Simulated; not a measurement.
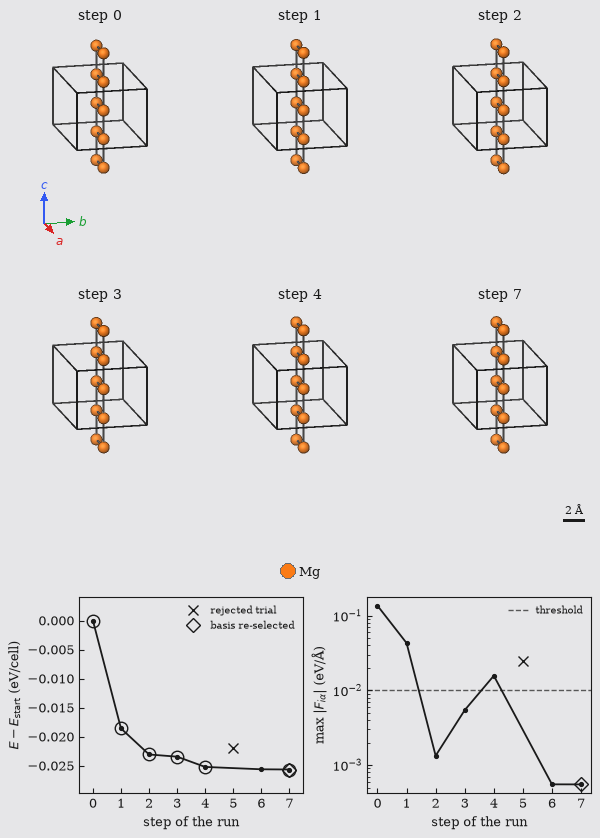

Frames of a relaxation of a wire of composition Mg, marked on the history of the run. The picture is a ball-and-stick view of the cell of the calculation, with the vacuum cut short, seen slightly off an axis.

Case: ladder chain of atoms.

The calculation used an electronic-structure code, DFT PBE, scalar-relativistic, plane waves, PAW.

The input:
```yaml
crystal:
  lattice:
    - [12.0, 0.0, 0.0]
    - [0.0, 9.3, 0.0]
    - [0.0, 0.0, 5.7558123474]
  atoms:
    - { symbol: Mg, position: [0.3740916049, 0.5, 0.0], spin: 0.5 }
    - { symbol: Mg, position: [0.3740916049, 0.5, 0.5], spin: 0.5 }
    - { symbol: Mg, position: [0.6259083951, 0.5, 0.0], spin: 0.5 }
    - { symbol: Mg, position: [0.6259083951, 0.5, 0.5], spin: 0.5 }
basis:
  ecutwfc: 420
kpoints:
  mp_grid: { grid: [1, 1, 11] }
hamiltonian:
  xc: pbe
scf:
  occupations: { method: gaussian, width: 0.05 }
output:
  forces: true
  stress: true
  eigenvalues: true
  populations: true
  write_density: true
  write_potential: true
  elf: true
  volumetric_format: npy
magnetization:
  spin_polarized: true
relax:
  adjacent_minimum: "off"
  f_tol: 0.01
  max_steps: 45
  cell: { fix: [a, b, alpha, beta, gamma], stress_tol: 0.03 }
```

Launched with:
```bash
dft run input.yaml --threads 2 --pin off --max-ram 5120MiB --backend cpu --events-out ev --progress --plain --runs-dir out
```

Q: Describe the path.

A: The largest moves relative to the structure's centre, 0.037 Å, are those of Mg1, Mg2, Mg3 and Mg4. Along the periodic axis the drawn cell goes c 5.756 → 5.915 Å (+2.8 %). Among the contacts that change: Mg1–Mg2 2.878 → 2.958 Å, Mg1–Mg3 3.022 → 3.095 Å. Over 5 accepted moves (7 points after the start) the energy falls by 25.6 meV per cell of the calculation. Largest force component: 0.14 eV/Å at the start, 0.00055 eV/Å at the end. The line search rejected the trial step at point 5 of the run, counted from 0. The SCF was repeated once at an unchanged geometry on a basis and grid sized afresh for the cell, which shifted the energy by less than 0.05 meV per cell of the calculation at most. Energy changes below include the shifts from bases selected anew. From step 0 to 1: Mg atoms move most (0.03 Å), energy −18.6 meV per cell of the calculation. From step 1 to 2: Mg atoms move most (0.02 Å), energy −4.5 meV per cell of the calculation. From step 2 to 3: energy −0.4 meV per cell of the calculation. From step 3 to 4: energy −1.8 meV per cell of the calculation. From step 4 to 7: energy −0.4 meV per cell of the calculation.

| step | E − E(0), meV/atom | largest force component, eV/Å | note |
| --- | --- | --- | --- |
| 0 | 0.00 | 0.1362 |  |
| 1 | -4.64 | 0.0431 |  |
| 2 | -5.76 | 0.0013 |  |
| 3 | -5.86 | 0.0054 |  |
| 4 | -6.30 | 0.0157 |  |
| 5 | -5.49 | 0.0250 | rejected |
| 6 | -6.40 | 0.0006 |  |
| 7 | -6.41 | 0.0006 | same geometry, new basis |

Limits of the set-up: the k-point mesh may be coarse for a cell with partly filled bands.

The PBE cell relaxation behind this (4 atoms in its input) took 1.9 min of wall time on 2 threads of Intel Xeon Platinum 8259CL (Skylake/Cascade Lake), with a peak memory of 0.9 GiB. The host was shared, and the program was a development build.
